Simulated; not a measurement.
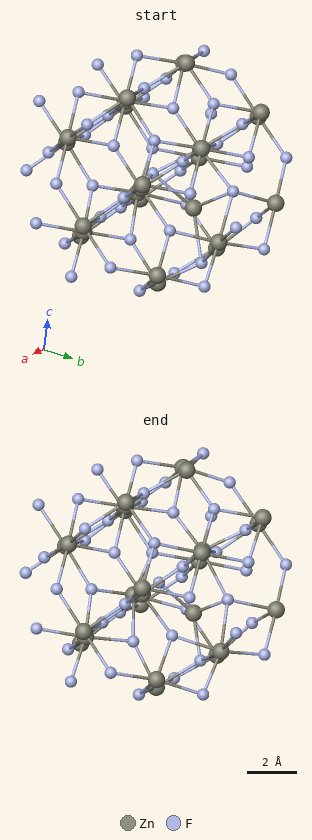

The structure of a defect cell of composition Zn17F32 (cell charge +1) before (top) and after (bottom) a relaxation, at one scale.

A ball-and-stick model of the atoms within 5.8 Å of the atom that moves most (axes of the cell of the calculation (origin shifted)), seen slightly off an axis.

Case: Zn interstitial, charge +1, atoms relaxed at the host's cell.

The calculation used an electronic-structure code, DFT PBE, scalar-relativistic, plane waves, PAW. Set-up: plane-wave cutoff 420 eV; k-point mesh 2 × 2 × 2; occupations gaussian; smearing width 0.01 eV; mesh shifted by (0.5, 0.5, 0.5); collinear spin; atoms relaxed in a fixed cell; force threshold 0.025 eV/Å; at most 45 steps.

> Summarise the run.

The largest moves, 0.31 Å, are those of F atoms. By element the largest moves are F 0.31 Å, Zn 0.21 Å. The lattice vectors keep their values. Among the contacts that change: F–Zn 2.279 → 1.968 Å, F–Zn 2.035 → 2.168 Å, F–Zn 2.250 → 2.316 Å, F–Zn 2.203 → 2.264 Å. Bond angles that change, for instance: F–Zn–F 170.6° → 157.3°, F–Zn–F 98.0° → 85.7°, F–Zn–F 90.2° → 80.1°. The energy falls by 1.117 eV per cell of the calculation in 5 accepted moves (6 points after the start). The largest force component goes from 0.76 to 0.013 eV/Å. The line search rejected the trial step at point 3 of the run, counted from 0.

Limits of the set-up: the cell is charged, on a uniform background, and energies carry no finite-size correction.

Cost: the PBE relaxation behind this (49 atoms in its input) took 4.9 min of wall time on 4 threads of AMD EPYC 7B13 (Zen 3), with a peak memory of 3.3 GiB. Command: `dft run input.yaml --threads 4 --pin off --max-ram 6144MiB --backend cpu --events-out ev --progress --plain --runs-dir out`. The machine was shared with other jobs. The program was a development build.
